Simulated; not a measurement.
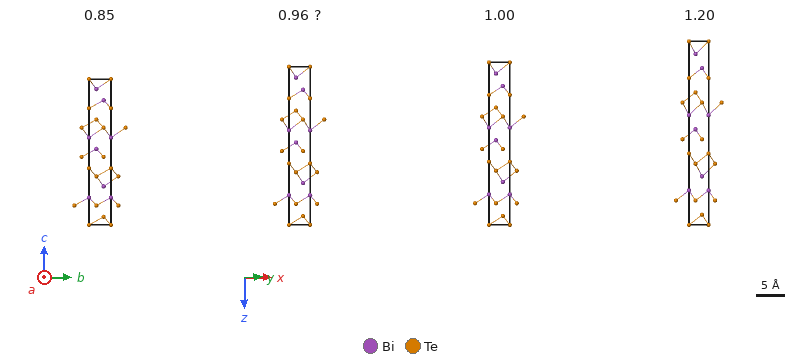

A scan of a crystal of Bi$_{2}$Te$_{3}$ (R3m): the ratio of the cell's length along z to its lengths across, counted as 1 for the reference, is changed at fixed volume (a c/a path), with the atoms kept at their fractional coordinates. x, y and z are the Cartesian axes of the input. Style: ball-and-stick. Shown: the conventional cell (3 times the calculation's cell), along the a axis. Lengths and directions refer to the drawn axes.

Computed with DFT PBEsol, scalar-relativistic, plane waves, PAW. Set-up: plane-wave cutoff 420 eV; k-point mesh 12 × 12 × 12; occupations gaussian; smearing width 0.15 eV; no spin polarisation. Energies (free energies at the smearing named) are counted from the cell as listed in its source, which wasn't relaxed.

```tsv
axial ratio over its reference value	ΔE (meV/atom)
0.85	−3.8
0.92	−1.7
0.96	?
1.00	0.0
1.10	24.4
1.20	56.2
```

> Estimate the missing energy from the other rows, and compare with the calculation.

A straight line between the two neighbours gives −0.9 meV/atom. A cubic through the four nearest rows (0.85, 0.92, 1.00, 1.10) gives, with Lagrange weights, (−0.0853)(−3.8) + (0.6111)(−1.7) + (0.5133)(0.0) + (−0.0391)(24.4) = −1.7 meV/atom. The calculation gives −2.0 meV/atom, so the cubic is 0.3 meV/atom too high and the straight line 1.1 meV/atom too high, as the curve bends upwards here.

The whole profile:

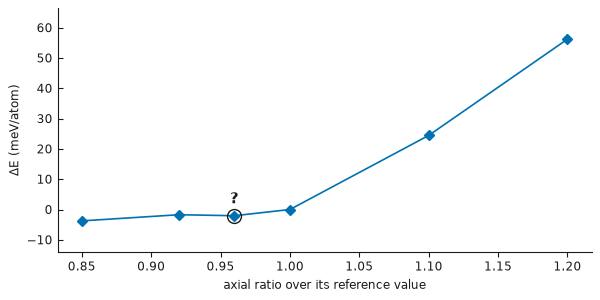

Cost: 6 of the runs behind this (PBEsol single point; inputs of 5 atoms) took 99 s to 2.3 min of wall time each (median 1.9 min), on one thread of Arm Neoverse V2. Launch command: `dft run input.yaml --threads 1 --pin off --max-ram 2560MiB --backend cpu --events-out ev --progress --plain --runs-dir out`. The hosts were shared, so the times are rough. The program was a development build.
